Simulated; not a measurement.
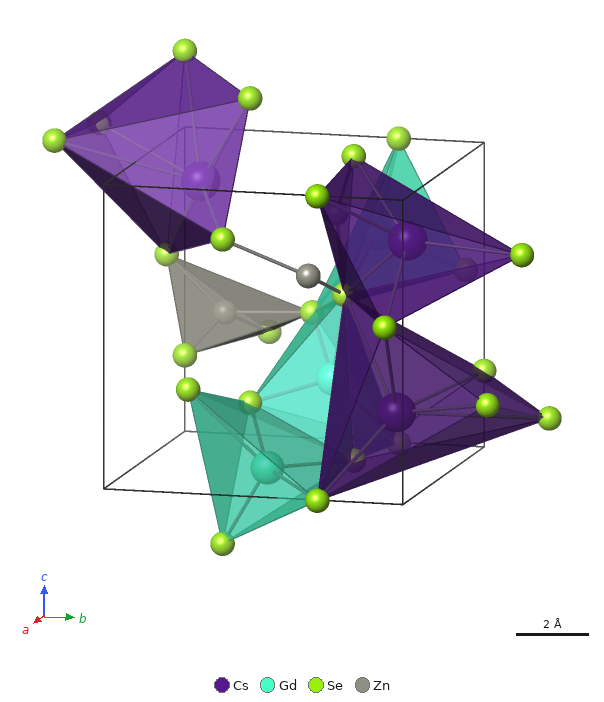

The input geometry (polyhedral view of the cell of the calculation, seen slightly off an axis; polyhedra are completed across the faces of the cell).

## Run report: CsGdZnSe3, molecular dynamics (part 1 of 6)

- system: CsGdZnSe3 (disordered cell, 18 atoms in the cell)
- method: DFT PBE, scalar-relativistic, plane waves, PAW, spin-polarised

The structure derives from an entry of the Crystallography Open Database. It belongs to a series of runs on one base structure; here: quench, thermostat set-point from 2530 to 300 K. Figures and captions count atoms from 1; the log counts them from 0 in places.

The program's output:
```
Warning: md: disabling space-group detection — thermal motion breaks the input geometry's symmetry, so no spatial operation reduces the k-mesh or symmetrises the density; time reversal is kept, so that k and −k are solved as one point where they differ and the mesh holds both, and exact exchange and, on two spinor components, a DFT+U term hold to it where the run has them: on two components no moment then forms, and a state that bears one, which a typed moment (crystal.atoms[].spin; refused beside efield: under a hybrid functional) reaches, can lie lower, under hf by electronvolts; crystal.symmetry.detect: false (a key that needs symmetry detection or time reversal refuses this as the deck is read) with time_reversal: false beside it drops time reversal too
Warning: scf.convergence.dr2_threshold = 1e-6 eV is looser than this run's default, which is 1e-7 eV or tighter. The error in the forces grows as the threshold's square root, so leave the key out unless less accurate forces are enough
Warning: output.stress: scf.convergence.dr2_threshold = 1e-6 eV is looser than the 1.8e-9 eV advised for a printed stress (1e-10 eV for each atom of the cell: 18). What an SCF threshold leaves in a stress goes as its square root, and in the free energy as the threshold itself, and one threshold admits the most on a small cell: of the crystals measured, under no hybrid functional and no lock of the moments, on runs that ended without the residual-converged pass, on stresses that held no estimate of that error, the worst erred by over 100 MPa in a component at 1e-7 eV an atom and by under 5 at 1e-10. Set scf.convergence.dr2_threshold to 1.8e-9 eV or tighter. The threshold is an SCF's pass mark: one that does not reach it within its budget of iterations ends unconverged, or closes short of it on a stop that the run arms, and scf.convergence.dr2_threshold's page says what that costs each kind of run
Gd: projections on atomic orbitals take those of the free atom [Kr 4d10] 4f7 5s2 5p6 5d1 6s2, of charge +0.00 (hamiltonian.pseudopotentials.projection_atoms); the dataset's partial waves leave at most 2.5e-4 of an orbital's norm unspanned inside its sphere
Engine: dft, aarch64-unknown-linux-gnu
Pseudopotentials: kind: paw
Pseudopotential: Cs, paw, valence charge 9, recommended cutoff 420 eV (normal), Cs.paw
Pseudopotential: Gd, paw, valence charge 18, recommended cutoff 420 eV (normal), Gd.paw
Pseudopotential: Se, paw, valence charge 16, recommended cutoff 420 eV (normal), Se.paw
Pseudopotential: Zn, paw, valence charge 12, recommended cutoff 420 eV (normal), Zn.paw
Functional definition: PBE
  parameter kappa = 0.804
  parameter beta = 0.06672455060314922
  exchange = pbe_x(kappa = kappa, mu = beta*pi^2/3)
  correlation = pbe_c(beta = beta)
Crystal: 18 atoms, lattice volume = 658.231 Å³
Basis set: ecut = 420 eV, 12965 PW (Γ), exchange–correlation on 120×120×120 points (8 copies of the dense FFT grid, shifted against one another)
Bands: 171, of which v1, the nominal top of the filled ones, is band 131 counted from 1 (130 counted from 0)
Symmetry: 1 space group operations
k-points: 1
Non-local potential: Cs, projectors of the file, l = 0: 3, l = 1: 2, l = 2: 2, l = 3: 2
Non-local potential: Gd, projectors of the file, l = 0: 3, l = 1: 2, l = 2: 2, l = 3: 3
Non-local potential: Se, projectors of the file, l = 0: 2, l = 1: 2, l = 2: 3, l = 3: 1
Non-local potential: Zn, projectors of the file, l = 0: 2, l = 1: 2, l = 2: 3, l = 3: 1
PAW form: soft (Blöchl's): semilocal exchange-correlation on the pseudo side does not see the compensation charge
PAW one-centre angular grid: Cs, 194 points (default); XC on 64 Gauss nodes
PAW one-centre angular grid: Gd, 590 points (default); XC on 64 Gauss nodes
PAW one-centre angular grid: Se, 590 points (default); XC on 64 Gauss nodes
PAW one-centre angular grid: Zn, 590 points (default); XC on 64 Gauss nodes
Initial density: superposition of atomic densities (chi_scale 0.1, normalization cell, long waves kept (reshape's long-wave potential 0.17 eV rms))
Starting moments: Σ|m| = 22.77 μB on 3 of 18 sites
Initial wavefunctions: pseudopotential atomic-orbital guess
Functional: x = pbe(κ = 0.804, μ = 0.2195149727645171), c = pbe(β = 0.06672455060314922)
SCF iter   1: F=—  HF=-104306.088920 eV  |F-HF|=—  |Δ(HF+E_count)|=         —  Δρ=3.36e-1 (↑1.08e-1 ↓3.36e-1)  dr2=2.08e3  dr2_m=9.12e1  M=3.119 μB ∫|m|=5.216 μB  β_m=0.02  ethr=3.10e-3  ⟨swp⟩=7.0  Hψ=1334  notcnv=0  defer=2
Mixer restart at iter 1: flushing history
preconditioner: auto → Kerker (q_TF=auto, 2.338 Å⁻¹)  [metal: Δε(μ)=0.065 eV  Ē_g=8.535 eV  σ=0.100 eV  W_gap=0.35  n_scr=146 (ndim 8)  ℏωp=17.2 eV  f_vac=0.132  D(μ)=14.49/eV (n_scr^D=80)]
spin=Collinear: Kerker preconditioning applied to the charge; magnetization (m = ρ↑ − ρ↓) channel mixes plain (no charge-response kernel on spin).
SCF iter   2: F=—  HF=-104262.313131 eV  |F-HF|=—  |Δ(HF+E_count)|=    4.38e1  Δρ=3.16e-1 (↑1.02e-1 ↓3.16e-1)  dr2=1.86e3  dr2_m=8.23e1  M=3.008 μB ∫|m|=4.746 μB  β_m=0.02  ethr=3.10e-3  ⟨swp⟩=3.0  Hψ=594  notcnv=0  defer=53
Mixer restart at iter 2: flushing history
SCF iter   3: F=—  HF=-104229.848610 eV  |F-HF|=—  |Δ(HF+E_count)|=    3.25e1  Δρ=2.55e-1 (↑9.24e-2 ↓2.55e-1)  dr2=1.29e3  dr2_m=6.77e1  M=8.773 μB ∫|m|=10.544 μB  β_m=0.03  ethr=3.10e-3  ⟨swp⟩=3.0  Hψ=600  notcnv=0  defer=53
Mixer restart at iter 3: flushing history
SCF iter   4: F=—  HF=-104213.214759 eV  |F-HF|=—  |Δ(HF+E_count)|=    1.66e1  Δρ=1.68e-1 (↑8.54e-2 ↓1.68e-1)  dr2=5.16e2  dr2_m=4.53e1  M=15.386 μB ∫|m|=16.911 μB  β_m=0.00  ethr=3.10e-3  ⟨swp⟩=3.0  Hψ=601  notcnv=0  defer=53
Mixer restart at iter 4: flushing history
SCF iter   5: F=—  HF=-104212.211649 eV  |F-HF|=—  |Δ(HF+E_count)|=    1.00e0  Δρ=1.23e-1 (↑8.48e-2 ↓1.23e-1)  dr2=3.83e2  dr2_m=2.77e1  M=15.985 μB ∫|m|=17.310 μB  β_m=0.01  ethr=3.10e-3  ⟨swp⟩=2.5  Hψ=408  notcnv=0  defer=47
Mixer restart at iter 5: flushing history
SCF iter   6: F=—  HF=-104211.187660 eV  |F-HF|=—  |Δ(HF+E_count)|=    1.02e0  Δρ=8.38e-2 (↑8.38e-2 ↓5.85e-2)  dr2=2.62e2  dr2_m=1.51e1  M=16.911 μB ∫|m|=18.268 μB  β_m=0.02  ethr=3.10e-3  ⟨swp⟩=1.5  Hψ=299  notcnv=0  defer=47
Mixer restart at iter 6: flushing history
SCF iter   7: F=—  HF=-104209.824382 eV  |F-HF|=—  |Δ(HF+E_count)|=    1.36e0  Δρ=8.14e-2 (↑8.14e-2 ↓6.72e-2)  dr2=1.76e2  dr2_m=2.42e1  M=18.489 μB ∫|m|=20.094 μB  β_m=0.02  ethr=3.10e-3  ⟨swp⟩=1.5  Hψ=401  notcnv=0  defer=47
Mixer restart at iter 7: flushing history
SCF iter   8: F=—  HF=-104208.974226 eV  |F-HF|=—  |Δ(HF+E_count)|=   8.50e-1  Δρ=8.08e-2 (↑7.95e-2 ↓8.08e-2)  dr2=1.41e2  dr2_m=3.16e1  M=19.316 μB ∫|m|=21.175 μB  β_m=0.01  ethr=3.10e-3  ⟨swp⟩=1.5  Hψ=302  notcnv=0  defer=47
Mixer restart at iter 8: flushing history
SCF iter   9: F=—  HF=-104208.451918 eV  |F-HF|=—  |Δ(HF+E_count)|=   5.22e-1  Δρ=7.84e-2 (↑7.84e-2 ↓7.83e-2)  dr2=1.08e2  dr2_m=3.25e1  M=19.710 μB ∫|m|=21.628 μB  β_m=1.00  ethr=3.10e-3  ⟨swp⟩=1.5  Hψ=299  notcnv=0  defer=47
SCF iter  10: F=—  HF=-104202.929214 eV  |F-HF|=—  |Δ(HF+E_count)|=    5.52e0  Δρ=2.16e-1 (↑2.34e-2 ↓2.16e-1)  dr2=5.76e2  dr2_m=6.57e1  M=14.170 μB ∫|m|=15.736 μB  β_m=0.30  ethr=3.10e-3  ⟨swp⟩=3.0  Hψ=655  notcnv=0  defer=48
SCF iter  11: F=—  HF=-104399.173376 eV  |F-HF|=—  |Δ(HF+E_count)|=    1.96e2  Δρ=3.35e-1 (↑3.35e-1 ↓1.00e-1)  dr2=1.59e3  dr2_m=8.94e1  M=7.089 μB ∫|m|=8.226 μB  β_m=0.30  ethr=3.10e-3  ⟨swp⟩=8.0  Hψ=954  notcnv=0  defer=49
SCF iter  12: F=—  HF=-104197.667676 eV  |F-HF|=—  |Δ(HF+E_count)|=    2.02e2  Δρ=1.01e-1 (↑6.82e-2 ↓1.01e-1)  dr2=1.41e1  dr2_m=4.21e1  M=21.000 μB ∫|m|=21.641 μB  β_m=1.00  ethr=3.10e-3  ⟨swp⟩=3.5  Hψ=795  notcnv=0  defer=52
SCF iter  13: F=—  HF=-104187.323729 eV  |F-HF|=—  |Δ(HF+E_count)|=    1.03e1  Δρ=1.33e-2 (↑9.34e-3 ↓1.33e-2)  dr2=6.25e0  dr2_m=1.03e-1  M=20.631 μB ∫|m|=21.077 μB  β_m=0.30  ethr=3.10e-3  ⟨swp⟩=4.0  Hψ=663  notcnv=0  defer=52
SCF iter  14: F=—  HF=-104195.414959 eV  |F-HF|=—  |Δ(HF+E_count)|=    8.09e0  Δρ=1.74e-2 (↑5.84e-3 ↓1.74e-2)  dr2=4.93e0  dr2_m=3.55e-1  M=21.000 μB ∫|m|=21.666 μB  β_m=1.00  ethr=2.39e-3  ⟨swp⟩=3.0  Hψ=616  notcnv=0  defer=50
SCF iter  15: F=—  HF=-104197.902049 eV  |F-HF|=—  |Δ(HF+E_count)|=    2.49e0  Δρ=7.14e-3 (↑6.57e-3 ↓7.14e-3)  dr2=2.63e0  dr2_m=2.43e-3  M=20.999 μB ∫|m|=21.589 μB  β_m=0.30  ethr=1.89e-3  ⟨swp⟩=2.5  Hψ=468  notcnv=0  defer=50
Mixer restart at iter 15: flushing history
spin-set hold released at iteration 15 (site moments' squared step at or under half its running peak, from the soft ceiling on): the magnetisation degrees of freedom join the quasi-Newton model from the next iteration; the mixer history was flushed
SCF iter  16: F=—  HF=-104199.704648 eV  |F-HF|=—  |Δ(HF+E_count)|=    1.80e0  Δρ=4.26e-3 (↑4.26e-3 ↓3.36e-3)  dr2=1.21e0  dr2_m=3.30e-3  M=20.995 μB ∫|m|=21.495 μB  β_m=0.64  ethr=1.01e-3  ⟨swp⟩=3.0  Hψ=484  notcnv=0  defer=50
SCF iter  17: F=—  HF=-104201.730596 eV  |F-HF|=—  |Δ(HF+E_count)|=    2.03e0  Δρ=5.31e-3 (↑4.82e-3 ↓5.31e-3)  dr2=1.05e0  dr2_m=4.57e-3  M=21.000 μB ∫|m|=21.597 μB  β_m=0.50  ethr=4.64e-4  ⟨swp⟩=4.0  Hψ=772  notcnv=0  defer=50
SCF iter  18: F=—  HF=-104201.383807 eV  |F-HF|=—  |Δ(HF+E_count)|=   3.47e-1  Δρ=1.85e-3 (↑1.25e-3 ↓1.85e-3)  dr2=2.85e-1  dr2_m=5.17e-3  M=20.991 μB ∫|m|=21.442 μB  β_m=0.75  ethr=4.04e-4  ⟨swp⟩=4.0  Hψ=777  notcnv=0  defer=50
SCF iter  19: F=—  HF=-104201.402348 eV  |F-HF|=—  |Δ(HF+E_count)|=   1.85e-2  Δρ=5.24e-3 (↑1.03e-3 ↓5.24e-3)  dr2=4.09e-1  dr2_m=3.46e-2  M=20.977 μB ∫|m|=21.365 μB  β_m=0.58  ethr=1.09e-4  ⟨swp⟩=2.5  Hψ=542  notcnv=0  defer=50
SCF iter  20: F=—  HF=-104201.369154 eV  |F-HF|=—  |Δ(HF+E_count)|=   3.32e-2  Δρ=1.87e-3 (↑7.08e-4 ↓1.87e-3)  dr2=1.47e-1  dr2_m=3.36e-3  M=20.979 μB ∫|m|=21.386 μB  β_m=0.58  ethr=1.09e-4  ⟨swp⟩=2.5  Hψ=458  notcnv=0  defer=50
SCF iter  21: F=—  HF=-104201.355837 eV  |F-HF|=—  |Δ(HF+E_count)|=   1.33e-2  Δρ=2.15e-3 (↑4.37e-4 ↓2.15e-3)  dr2=5.48e-2  dr2_m=7.67e-3  M=20.996 μB ∫|m|=21.431 μB  β_m=0.62  ethr=5.64e-5  ⟨swp⟩=2.0  Hψ=534  notcnv=0  defer=50
preconditioner: auto → Resta (q_TF=auto, 2.338 Å⁻¹)  ε∞=5.2  [insulator: Δε(μ)=0.381 eV  Ē_g=8.351 eV  σ=0.100 eV  W_gap=0.99  n_scr=146 (ndim 8)  ℏωp=17.2 eV  f_vac=0.190  D(μ)=0.41/eV (n_scr^D=0)  ε∞_Penn≈5.2]
spin=Collinear: Resta preconditioning applied to the charge; magnetization (m = ρ↑ − ρ↓) channel mixes plain (no charge-response kernel on spin).
SCF iter  22: F=—  HF=-104201.351163 eV  |F-HF|=—  |Δ(HF+E_count)|=   4.67e-3  Δρ=7.99e-4 (↑3.44e-4 ↓7.99e-4)  dr2=1.09e-2  dr2_m=1.25e-3  M=20.991 μB ∫|m|=21.392 μB  β_m=0.81  ethr=2.10e-5  ⟨swp⟩=2.0  Hψ=421  notcnv=0  defer=50
SCF iter  23: F=—  HF=-104201.355812 eV  |F-HF|=—  |Δ(HF+E_count)|=   4.65e-3  Δρ=1.11e-3 (↑3.39e-4 ↓1.11e-3)  dr2=1.91e-2  dr2_m=1.18e-3  M=20.995 μB ∫|m|=21.410 μB  β_m=0.66  ethr=4.19e-6  ⟨swp⟩=2.0  Hψ=486  notcnv=0  defer=50
SCF iter  24: F=—  HF=-104201.353722 eV  |F-HF|=—  |Δ(HF+E_count)|=   2.09e-3  Δρ=3.37e-4 (↑1.59e-4 ↓3.37e-4)  dr2=2.10e-3  dr2_m=6.45e-5  M=20.992 μB ∫|m|=21.404 μB  β_m=0.56  ethr=4.19e-6  ⟨swp⟩=2.0  Hψ=531  notcnv=0  defer=50
SCF iter  25: F=—  HF=-104201.353558 eV  |F-HF|=—  |Δ(HF+E_count)|=   1.64e-4  Δρ=1.01e-4 (↑6.41e-5 ↓1.01e-4)  dr2=3.56e-4  dr2_m=1.30e-5  M=20.991 μB ∫|m|=21.392 μB  β_m=0.60  ethr=8.03e-7  ⟨swp⟩=2.0  Hψ=482  notcnv=0  defer=50
SCF iter  26: F=—  HF=-104201.353601 eV  |F-HF|=—  |Δ(HF+E_count)|=   4.30e-5  Δρ=7.95e-5 (↑4.06e-5 ↓7.95e-5)  dr2=1.75e-4  dr2_m=5.93e-6  M=20.991 μB ∫|m|=21.392 μB  β_m=0.62  ethr=1.37e-7  ⟨swp⟩=2.0  Hψ=429  notcnv=0  defer=50
SCF iter  27: F=—  HF=-104201.353661 eV  |F-HF|=—  |Δ(HF+E_count)|=   6.06e-5  Δρ=6.40e-5 (↑2.02e-5 ↓6.40e-5)  dr2=6.94e-5  dr2_m=4.68e-6  M=20.991 μB ∫|m|=21.394 μB  β_m=0.68  ethr=6.71e-8  ⟨swp⟩=2.0  Hψ=448  notcnv=0  defer=50
SCF iter  28: F=—  HF=-104201.353707 eV  |F-HF|=—  |Δ(HF+E_count)|=   4.54e-5  Δρ=1.29e-4 (↑2.23e-5 ↓1.29e-4)  dr2=2.14e-4  dr2_m=1.86e-5  M=20.991 μB ∫|m|=21.392 μB  β_m=0.68  ethr=2.66e-8  ⟨swp⟩=2.0  Hψ=465  notcnv=0  defer=50
SCF iter  29: F=—  HF=-104201.353690 eV  |F-HF|=—  |Δ(HF+E_count)|=   1.68e-5  Δρ=1.68e-5 (↑1.01e-5 ↓1.68e-5)  dr2=9.13e-6  dr2_m=1.70e-7  M=20.991 μB ∫|m|=21.392 μB  β_m=0.78  ethr=2.66e-8  ⟨swp⟩=2.0  Hψ=465  notcnv=0  defer=50
SCF iter  30: F=—  HF=-104201.353696 eV  |F-HF|=—  |Δ(HF+E_count)|=   6.12e-6  Δρ=8.00e-6 (↑5.20e-6 ↓8.00e-6)  dr2=1.89e-6  dr2_m=4.36e-8  M=20.991 μB ∫|m|=21.392 μB  β_m=0.77  ethr=3.50e-9  ⟨swp⟩=2.0  Hψ=463  notcnv=0  defer=50
SCF iter  31: F=-104201.353696 eV  HF=-104201.353697 eV  |F-HF|=7.20e-7  |Δ(HF+E_count)|=   8.04e-7  Δρ=6.68e-6 (↑4.04e-6 ↓6.68e-6)  dr2=9.14e-7  dr2_m=4.10e-8  M=20.991 μB ∫|m|=21.392 μB  ethr=3.83e-10  ⟨swp⟩=13.5  Hψ=2017  notcnv=0
SCF 1 converged in 31 iterations: F = -104201.353696 eV  dr2 = 9.14e-7
  greatest PAW one-centre occupation: 1.000 electrons in one spin orbital (limit 2), on the Se atom at site 6 (counted from 0), in its partial waves of l = 2
md step     0: t =     0.00 fs  T =  2389.4 K (target 2530.0 K)  F+E_penalty+E_count = -104201.35369603 eV  E_kin = 5.559473 eV  P_inst = 1.5201 GPa  (31 SCF iters)
Initial density: handed on by an earlier stage of this run
Starting moments: Σ|m| = 22.77 μB on 3 of 18 sites; this step starts from the density that it was given
Initial wavefunctions: those handed on with the density
iter 1 solved again at ethr=1.07e-5 eV; its pass at ethr=3.10e-3 eV (dr2=2.79e-2 eV) is discarded
SCF iter   1: F=—  HF=-104201.282923 eV  |F-HF|=—  |Δ(HF+E_count)|=         —  Δρ=4.70e-3 (↑4.44e-3 ↓4.70e-3)  dr2=2.84e-2  dr2_m=1.19e-1  M=20.987 μB ∫|m|=21.385 μB  β_m=0.30  ethr=1.07e-5  ⟨swp⟩=2.0  Hψ=1188  notcnv=0
preconditioner: auto → Resta (q_TF=auto, 2.338 Å⁻¹)  ε∞=5.3  [insulator: Δε(μ)=0.331 eV  Ē_g=8.323 eV  σ=0.100 eV  W_gap=0.98  n_scr=146 (ndim 8)  ℏωp=17.2 eV  f_vac=0.192  D(μ)=1.04/eV (n_scr^D=0)  ε∞_Penn≈5.3]
spin=Collinear: Resta preconditioning applied to the charge; magnetization (m = ρ↑ − ρ↓) channel mixes plain (no charge-response kernel on spin).
SCF iter   2: F=—  HF=-104201.297723 eV  |F-HF|=—  |Δ(HF+E_count)|=   1.48e-2  Δρ=3.38e-3 (↑3.18e-3 ↓3.38e-3)  dr2=1.20e-2  dr2_m=6.18e-2  M=20.989 μB ∫|m|=21.388 μB  β_m=0.65  ethr=1.07e-5  ⟨swp⟩=2.0  Hψ=363  notcnv=0
SCF iter   3: F=—  HF=-104201.328648 eV  |F-HF|=—  |Δ(HF+E_count)|=   3.09e-2  Δρ=3.93e-3 (↑4.89e-4 ↓3.93e-3)  dr2=1.73e-1  dr2_m=1.99e-2  M=20.949 μB ∫|m|=21.325 μB  β_m=0.41  ethr=4.59e-6  ⟨swp⟩=2.0  Hψ=615  notcnv=0  recentre
SCF iter   4: F=—  HF=-104201.317829 eV  |F-HF|=—  |Δ(HF+E_count)|=   1.08e-2  Δρ=4.67e-4 (↑1.81e-4 ↓4.67e-4)  dr2=2.74e-3  dr2_m=3.23e-4  M=20.992 μB ∫|m|=21.396 μB  β_m=0.41  ethr=4.59e-6  ⟨swp⟩=2.0  Hψ=551  notcnv=0
SCF iter   5: F=—  HF=-104201.317675 eV  |F-HF|=—  |Δ(HF+E_count)|=   1.54e-4  Δρ=2.89e-4 (↑1.08e-4 ↓2.89e-4)  dr2=1.17e-3  dr2_m=1.12e-4  M=20.989 μB ∫|m|=21.382 μB  β_m=0.38  ethr=1.05e-6  ⟨swp⟩=2.0  Hψ=384  notcnv=0
SCF iter   6: F=—  HF=-104201.317584 eV  |F-HF|=—  |Δ(HF+E_count)|=   9.04e-5  Δρ=1.14e-4 (↑5.66e-5 ↓1.14e-4)  dr2=2.04e-4  dr2_m=1.83e-5  M=20.990 μB ∫|m|=21.388 μB  β_m=0.41  ethr=4.49e-7  ⟨swp⟩=2.0  Hψ=420  notcnv=0
SCF iter   7: F=—  HF=-104201.317513 eV  |F-HF|=—  |Δ(HF+E_count)|=   7.16e-5  Δρ=3.38e-5 (↑2.18e-5 ↓3.38e-5)  dr2=2.42e-5  dr2_m=1.44e-6  M=20.990 μB ∫|m|=21.385 μB  β_m=0.47  ethr=7.81e-8  ⟨swp⟩=2.0  Hψ=431  notcnv=0
SCF iter   8: F=—  HF=-104201.317516 eV  |F-HF|=—  |Δ(HF+E_count)|=   3.46e-6  Δρ=2.10e-5 (↑1.38e-5 ↓2.10e-5)  dr2=1.02e-5  dr2_m=5.42e-7  M=20.990 μB ∫|m|=21.385 μB  β_m=0.50  ethr=9.28e-9  ⟨swp⟩=2.0  Hψ=489  notcnv=0
SCF iter   9: F=—  HF=-104201.317518 eV  |F-HF|=—  |Δ(HF+E_count)|=   2.08e-6  Δρ=1.07e-5 (↑8.92e-6 ↓1.07e-5)  dr2=3.16e-6  dr2_m=2.23e-7  M=20.990 μB ∫|m|=21.385 μB  β_m=0.59  ethr=3.90e-9  ⟨swp⟩=2.0  Hψ=489  notcnv=0
SCF iter  10: F=-104201.317520 eV  HF=-104201.317520 eV  |F-HF|=7.22e-8  |Δ(HF+E_count)|=   1.74e-6  Δρ=6.58e-6 (↑4.03e-6 ↓6.58e-6)  dr2=8.97e-7  dr2_m=8.59e-8  M=20.990 μB ∫|m|=21.384 μB  ethr=3.83e-10  ⟨swp⟩=8.5  Hψ=1566  notcnv=0
SCF 2 converged in 10 iterations: F = -104201.317520 eV  dr2 = 8.97e-7
[... from here on the iterations of each SCF are left out, up to the last one ...]
md step     1: t =     3.00 fs  T =  2111.4 K (target 2520.9 K)  F+E_penalty+E_count = -104201.31752000 eV  E_kin = 4.912462 eV  P_inst = 1.4421 GPa  (10 SCF iters)
[... from here on the SCF iterations and repeated set-up lines of each step are left out, up to the last step ...]
SCF 3 converged in 12 iterations: F = -104201.348351 eV  dr2 = 7.44e-8
md step     2: t =     6.00 fs  T =  2344.2 K (target 2502.8 K)  F+E_penalty+E_count = -104201.34835097 eV  E_kin = 5.454297 eV  P_inst = 1.5610 GPa  (12 SCF iters)
SCF 4 converged in 12 iterations: F = -104201.405259 eV  dr2 = 1.35e-7
md step     3: t =     9.00 fs  T =  2670.1 K (target 2484.7 K)  F+E_penalty+E_count = -104201.40525920 eV  E_kin = 6.212490 eV  P_inst = 1.6916 GPa  (12 SCF iters)
SCF 5 converged in 11 iterations: F = -104201.476375 eV  dr2 = 6.97e-7
md step     4: t =    12.00 fs  T =  2622.9 K (target 2466.5 K)  F+E_penalty+E_count = -104201.47637473 eV  E_kin = 6.102596 eV  P_inst = 1.6499 GPa  (11 SCF iters)
SCF 6 converged in 11 iterations: F = -104201.511154 eV  dr2 = 2.44e-7
md step     5: t =    15.00 fs  T =  1955.2 K (target 2448.4 K)  F+E_penalty+E_count = -104201.51115412 eV  E_kin = 4.549018 eV  P_inst = 1.4079 GPa  (11 SCF iters)
SCF 7 converged in 11 iterations: F = -104201.497512 eV  dr2 = 1.57e-7
```

The PBE dynamics run behind this (18 atoms in its input) needed 9.2 min of wall time on 8 threads of Arm Neoverse V1, with a peak memory of 1.3 GiB. Command: `dft run input.yaml --threads 8 --pin off --max-ram 14336MiB --backend cpu --events-out ev --progress --plain --runs-dir out`. The host was shared, and the program was a development build.
